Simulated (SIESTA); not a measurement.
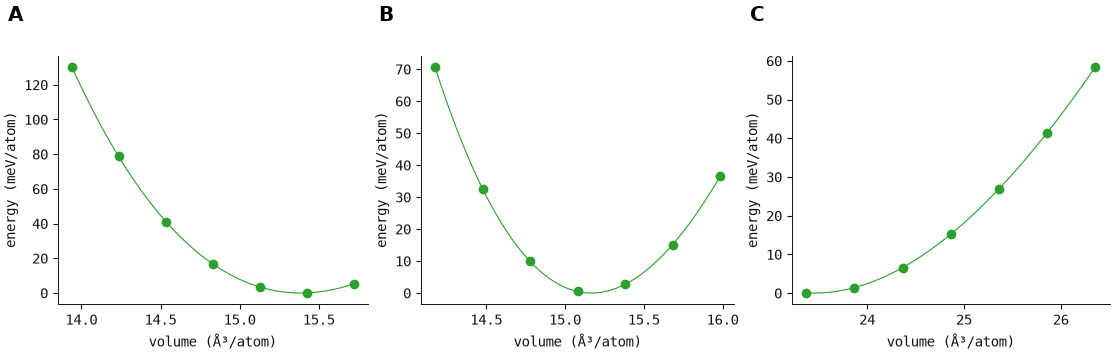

Each panel shows the energy against volume for one of these solids: AgPt₃, Pm-3m (No. 221); Pt, Fm-3m (No. 225); SnS, Cmcm (No. 63).

How it was computed, with SIESTA 5.4.2: DFT in numerical atomic orbitals with pseudopotentials, no spin polarisation; energies at scaled volumes of the given cell, shape and fractions fixed, counted from the fit's minimum, third-order Birch-Murnaghan fit. Level: PBEsol.

Which panel belongs to which solid?

Answer. A is AgPt₃ (energy from 0 meV/atom to 130 meV/atom, V0 15.39 Å³/atom, B0 245 GPa); B is Pt (energy from 0.68 meV/atom to 70.75 meV/atom, V0 15.17 Å³/atom, B0 299 GPa); C is SnS (energy from 0.06 meV/atom to 58.39 meV/atom, V0 23.46 Å³/atom, B0 63.7 GPa).

For AgPt₃, limits of the calculation: mulliken charges of long orbitals; short basis over semicore shells; spin-orbit coupling left out, heavy elements.

For Pt, limits of the calculation: mulliken charges of long orbitals; short basis over semicore shells; spin-orbit coupling left out, heavy elements.

For SnS, limits of the calculation: the fit and the printed pressures may not fully agree, or the minimum may lie near the end of the range; mulliken charges of long orbitals; the atomic fractions, and in a volume scan the shape, are frozen while scaling, which makes layered, chain and framework solids too stiff.

Timing: 3 timed runs behind this (PBEsol equation of state) took 4.9 to 14 min of wall time each, on one thread of Arm Neoverse V1 or Intel Xeon Platinum 8375C (Ice Lake). The hosts were shared with other jobs, which can slow a run.
